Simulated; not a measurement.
GeS

The calculation's input:

```
crystal:
  lattice:
    - [0.0, 7.329640072, -4.458243987]
    - [0.0, -7.329640072, -4.458243987]
    - [-10.7854107998, 0.0, 0.0]
  atoms:
    - { symbol: Ge, position: [0.1302420486, 0.5052420486, 0.1259667695] }
    - { symbol: Ge, position: [0.3802420486, 0.2552420486, 0.1259667695] }
    - { symbol: Ge, position: [0.8802420486, 0.7552420486, 0.1259667695] }
    - { symbol: Ge, position: [0.6302420486, 0.0052420486, 0.1259667695] }
    - { symbol: Ge, position: [0.1197579514, 0.2447579514, 0.8740332305] }
    - { symbol: Ge, position: [0.3697579514, 0.9947579514, 0.8740332305] }
    - { symbol: Ge, position: [0.8697579514, 0.4947579514, 0.8740332305] }
    - { symbol: Ge, position: [0.6197579514, 0.7447579514, 0.8740332305] }
    - { symbol: Ge, position: [0.0052420486, 0.1302420486, 0.3740332305] }
    - { symbol: Ge, position: [0.2552420486, 0.8802420486, 0.3740332305] }
    - { symbol: Ge, position: [0.7552420486, 0.3802420486, 0.3740332305] }
    - { symbol: Ge, position: [0.5052420486, 0.6302420486, 0.3740332305] }
    - { symbol: Ge, position: [0.2447579514, 0.6197579514, 0.6259667695] }
    - { symbol: Ge, position: [0.4947579514, 0.3697579514, 0.6259667695] }
    - { symbol: Ge, position: [0.9947579514, 0.8697579514, 0.6259667695] }
    - { symbol: Ge, position: [0.7447579514, 0.1197579514, 0.6259667695] }
    - { symbol: S, position: [0.0612165871, 0.4362165871, 0.3470718573] }
    - { symbol: S, position: [0.3112165871, 0.1862165871, 0.3470718573] }
    - { symbol: S, position: [0.8112165871, 0.6862165871, 0.3470718573] }
    - { symbol: S, position: [0.5612165871, 0.9362165871, 0.3470718573] }
    - { symbol: S, position: [0.1887834129, 0.3137834129, 0.6529281427] }
    - { symbol: S, position: [0.4387834129, 0.0637834129, 0.6529281427] }
    - { symbol: S, position: [0.9387834129, 0.5637834129, 0.6529281427] }
    - { symbol: S, position: [0.6887834129, 0.8137834129, 0.6529281427] }
    - { symbol: S, position: [0.4362165871, 0.5612165871, 0.1529281427] }
    - { symbol: S, position: [0.6862165871, 0.3112165871, 0.1529281427] }
    - { symbol: S, position: [0.1862165871, 0.8112165871, 0.1529281427] }
    - { symbol: S, position: [0.9362165871, 0.0612165871, 0.1529281427] }
    - { symbol: S, position: [0.8137834129, 0.1887834129, 0.8470718573] }
    - { symbol: S, position: [0.0637834129, 0.9387834129, 0.8470718573] }
    - { symbol: S, position: [0.5637834129, 0.4387834129, 0.8470718573] }
    - { symbol: S, position: [0.3137834129, 0.6887834129, 0.8470718573] }
basis:
  ecutwfc: 420
  xc_grid: 2
kpoints:
  mp_grid: { grid: [2, 2, 2], shift: [0.5, 0.5, 0.5] }
hamiltonian:
  xc: pbe
scf:
  occupations: { method: gaussian, width: 0.01 }
output:
  forces: true
  stress: true
  eigenvalues: true
  write_density: true
  write_potential: true
  elf: true
  volumetric_format: npy
```

Command:

```sh
dft run input.yaml --threads 4 --pin off --max-ram 10240MiB --backend cpu --events-out ev --progress --plain --runs-dir out
```

Space group Pnma; a cell that goes back to a database of computed crystals (as listed there, or changed since), not necessarily the ambient phase.

Method: DFT PBE, scalar-relativistic, plane waves, PAW.

> What can the converged valence pseudo-density and electron localisation function tell about the bonding?

Ge–S (2.46 Å): ρ is about 0.48 e/Å³ halfway; the ELF peaks at about 0.90 in the valence shell of S, 0.8 Å from its nucleus, and is about 0.65 at the midpoint.

> Metal or insulator at this level of theory?

It is gapped, with a Kohn–Sham gap of 1.5 eV on the k-point mesh, an upper bound to the gap of this method.

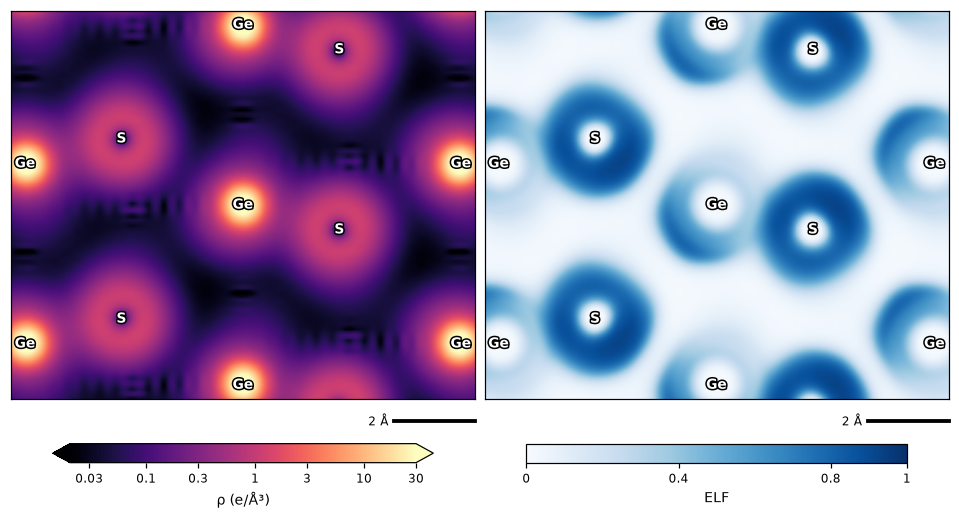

Computed valence pseudo-density and electron localisation function on the (11̄0) plane of the calculation cell, in this order. 

The density is the valence pseudo-density of a PAW calculation; it isn't the true density close to the nuclei.

Run time: a run of the PBE single point behind this (32 atoms in its input) took 7.3 s on 4 threads of Arm Neoverse V1, with a peak memory of 1.5 GiB. The host was shared, and the program was a development build.
